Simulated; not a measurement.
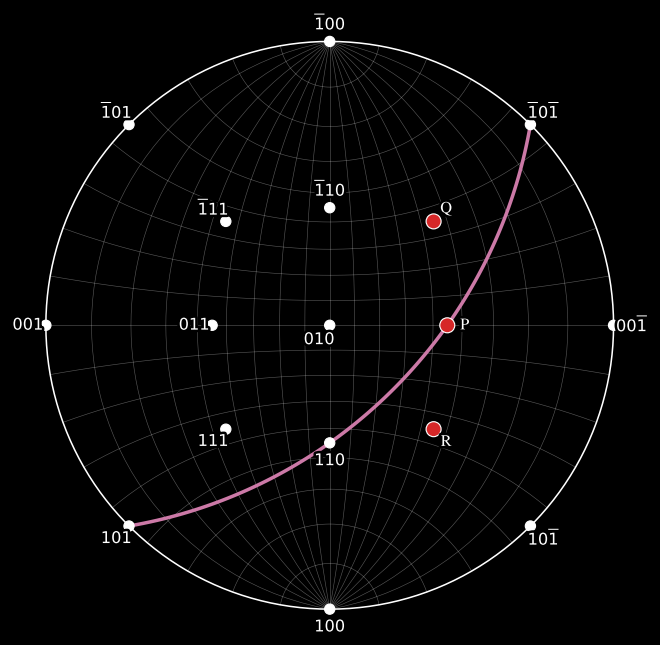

Stereographic projection of plane normals (upper hemisphere) centred on (0 1 0). Crystal: SrPd₂, a calculation's input that goes back to an entry of the Crystallography Open Database (an earlier step may have relaxed or displaced it). Geometry calculated from the standardised cell; symmetry tolerance 0.002 Å.

a = 7.931 Å, b = 7.931 Å, c = 7.931 Å, α = 90.00°, β = 90.00°, γ = 90.00°.

Index the poles marked P, Q, R.

Answer. P is (0 1 −1), 45.0° from the centre; Q is (−1 1 −1), 54.7° from the centre; R is (1 1 −1), 54.7° from the centre.

Which zone does the coloured great circle trace?

Answer. The zone [1 −1 −1]: its poles satisfy h − k − l = 0.

What is the angle between the normals of (1 0 0) and (−1 1 −1), and what are their d_hkl = 1/|g|?

Answer. 125.3°; d = 7.931 Å and 4.579 Å.

Time and hardware: a run of the PBE single point behind this (6 atoms in its input) needed 79 s of wall time on one thread of Arm Neoverse V1. The host was shared with other jobs. The program was a development build.
